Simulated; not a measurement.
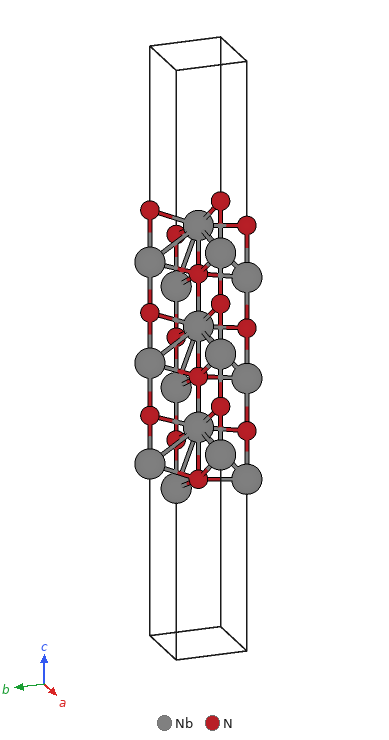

Structure drawing (ball-and-stick), viewed from a general direction. Thin lines show the simulation cell, with boundary atoms drawn in all their periodic places. Cell: a = 3.127 Å, b = 3.127 Å, c = 26.054 Å, α = 90.00°, β = 90.00°, γ = 90.00°.

Notes on the structure:

- It has the composition NbN.
- The cell has 12 atoms, namely 6 Nb, 6 N.
- The numbers of neighbours within bonding distance are Nb 9 to 10 (mean 9.7) and N 5 to 6 (mean 5.7). Not all metal-metal contacts are counted.

Provenance: a structure as deposited in the Crystallography Open Database, from which, or from its relaxed cell, a slab was cut. The atoms were relaxed in a fixed cell with DFT PBE, scalar-relativistic, plane waves, PAW.

Run time: the PBE relaxation behind this (12 atoms in its input) took 2.6 min of wall time on one thread of Intel Xeon 6975P-C (Granite Rapids), with a peak memory of 0.63 GiB. The host was shared with other jobs. The program was a development build.
